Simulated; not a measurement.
OsO2

Input file:

```
crystal:
  lattice:
    - [4.5060234536, 0.0, 0.0]
    - [0.0, 4.5060234536, 0.0]
    - [0.0, 0.0, 3.2087332268]
  atoms:
    - { symbol: Os, position: [0.0, 0.0, 0.0], spin: 2.0 }
    - { symbol: Os, position: [0.5, 0.5, 0.5], spin: 2.0 }
    - { symbol: O, position: [0.3082343198, 0.3082343198, 0.0] }
    - { symbol: O, position: [0.1917656802, 0.8082343198, 0.5] }
    - { symbol: O, position: [0.6917656802, 0.6917656802, 0.0] }
    - { symbol: O, position: [0.8082343198, 0.1917656802, 0.5] }
basis:
  ecutwfc: 500
  ecutrho_ratio: 4
kpoints:
  mp_grid: { grid: [6, 6, 10] }
hamiltonian:
  xc: r2scan
scf:
  occupations: { method: gaussian, width: 0.05 }
output:
  forces: true
  stress: true
  eigenvalues: true
  populations: true
  write_density: true
  write_potential: true
  elf: true
  volumetric_format: npy
magnetization:
  spin_polarized: true
```

Command:

```sh
dft run input.yaml --threads 4 --pin off --max-ram 7168MiB --backend cpu --events-out ev --progress --plain --runs-dir out
```

Below, planes, directions and counts refer to the conventional cell (a = 4.51 Å, b = 4.51 Å, c = 3.21 Å, α = 90.00°, β = 90.00°, γ = 90.00°).

Space group P4₂/mnm; started from the OsO2 prototype; computed pressure about −7 GPa in this cell; the program warned that a starting moment wasn't kept; spin-polarised, but the moments vanished.

Method: DFT r2SCAN, scalar-relativistic, plane waves, PAW.

The density is the valence pseudo-density of a PAW calculation; it isn't the true density close to the nuclei.

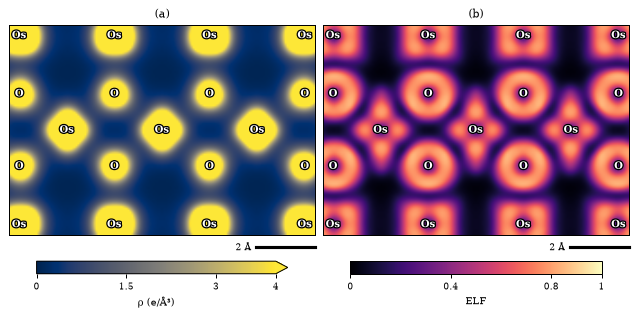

Figure 1. (a) valence pseudo-density; (b) ELF on the (110) plane of the conventional cell.

> Interpret the plot.

- The section cuts through Os and O sites.
- Os–O (1.96 Å): ρ at the midpoint is about 0.93 e/Å³; the ELF peaks at about 0.85 in the valence shell of O, 0.6 Å from its nucleus, and is about 0.20 at the midpoint (no shared electron pair shows on this line).
- Os–O (2.02 Å): ρ is about 0.8 e/Å³ halfway; the ELF peaks at about 0.85 in the valence shell of O, 0.6 Å from its nucleus, and is about 0.15 at the midpoint: no localised pair shows between them.
- Between the atoms the lowest density in this plane is 0.07 e/Å³.
- The features right at Os lie inside the PAW spheres, where the map follows smoothed inner orbitals and isn't to be read closely.

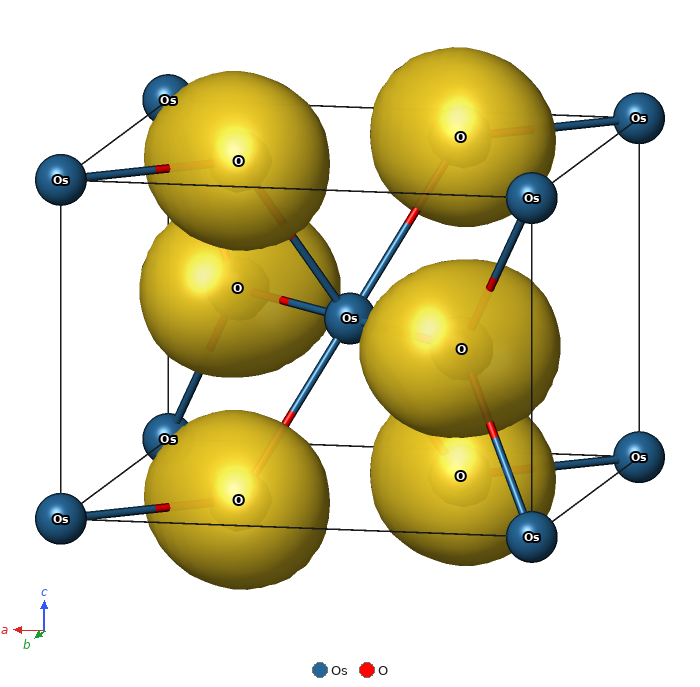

Figure 2. Isosurface of the electron localisation function at 0.6 (yellow), seen at an oblique angle. Only the valence region is drawn (cores and ρ < 0.01 e/Å³ removed). Sticks mark near contacts.

> Describe the localisation domains.

At this value the surface marks out four regions wrapped around O (the valence shell of each), counted in one cell of 6 atoms. Any copies at cell faces, edges or corners count once.

> Does the calculation give a band gap?

It has no gap at the Fermi level in this calculation; for some compounds with open d or f shells that is a failure of the functional, or of the magnetic order tried, and not a property.

Time and hardware: the r2SCAN single point behind this (6 atoms in its input) took 30 s of wall time on 4 threads of Arm Neoverse V1, with a peak memory of 0.69 GiB. The host was shared, and the program was a development build.
